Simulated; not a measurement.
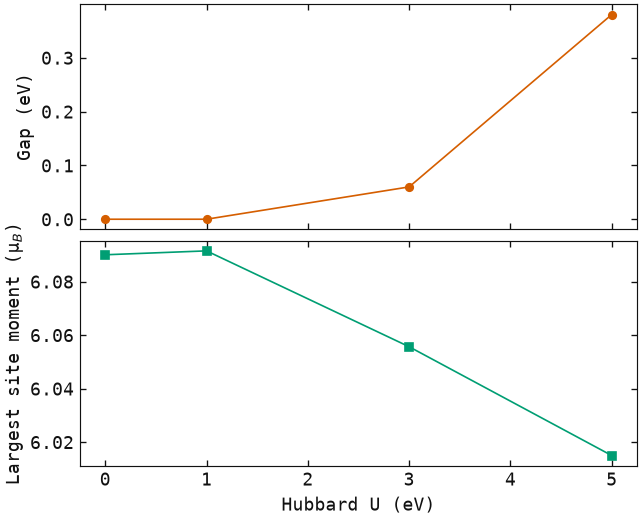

Band gap on the k mesh and largest site moment against U.

System: EuCuO₂, space group R-3m, 4 atoms in the primitive cell; a = 3.630 Å, c = 17.070 Å (hexagonal axes). A Hubbard U on Eu f is varied; the state is ferromagnetic throughout. Method: LDA, all-electron LAPW, collinear spin, no spin-orbit coupling, 9×9×9 k mesh, Fermi-Dirac smearing of 0.03 eV.

**What does U do to the gap and the moment?**

At U = 0 eV there is no gap on the mesh; one opens between U = 1 and 3 eV and reaches 0.38 eV at U = 5 eV. The largest site moment falls from 6.09 to 6.01 μB.

```
U (eV)  gap (eV)  moment (μB)
     0      none         6.09
     1      none         6.09
     3      0.06         6.06
     5      0.38         6.01
```

The open f shell may have settled in a state that isn't the lowest. Spin-orbit coupling is left out, which matters for Eu. Semilocal functionals put the empty 4f levels of Eu too low. The size of a U depends on the program's projectors, so values don't carry over to other programs.

Run times: 4 timed runs behind this (inputs of 4 atoms) took 3.4 to 13 min of wall time each, on 2 threads of Arm Neoverse V2. Launch command: `dft run input.yaml --threads 2 --pin off --max-ram 6144MiB --backend cpu --events-out ev --progress --plain --runs-dir out`. The hosts were shared, so the times are rough. The program was a development build.
